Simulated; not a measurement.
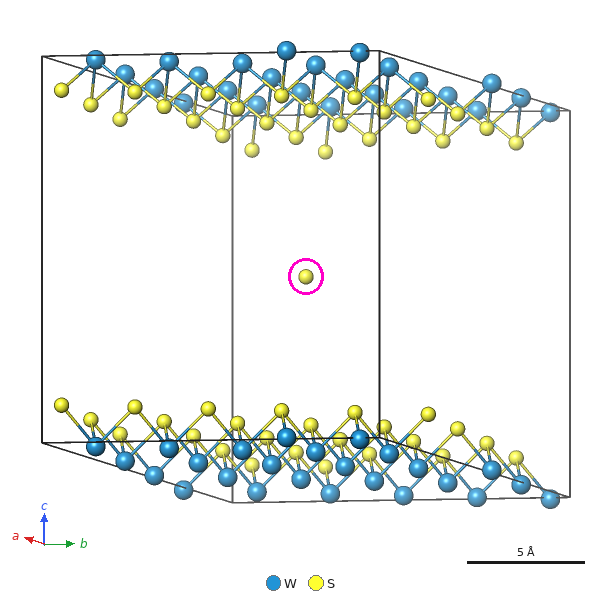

We look at a ball-and-stick model of the crystal from a general direction. The wireframe shows the supercell. The host is WS₂, in a cell of 63 sites, and the cell carries a charge of -2. A ring marks the defect's site.

Q: What defect is present?

A: An interstitial sulfur atom. It has no bonds drawn to it. Some metal-metal contacts may not be counted.

The atoms were relaxed in the host's cell with DFT PBE+D3(BJ), scalar-relativistic, plane waves, PAW.

Run time: the PBE+D3(BJ) relaxation behind this took 5.1 min of wall time on 4 threads of Intel Xeon Platinum 8488C (Sapphire Rapids). Shared machine; development build.
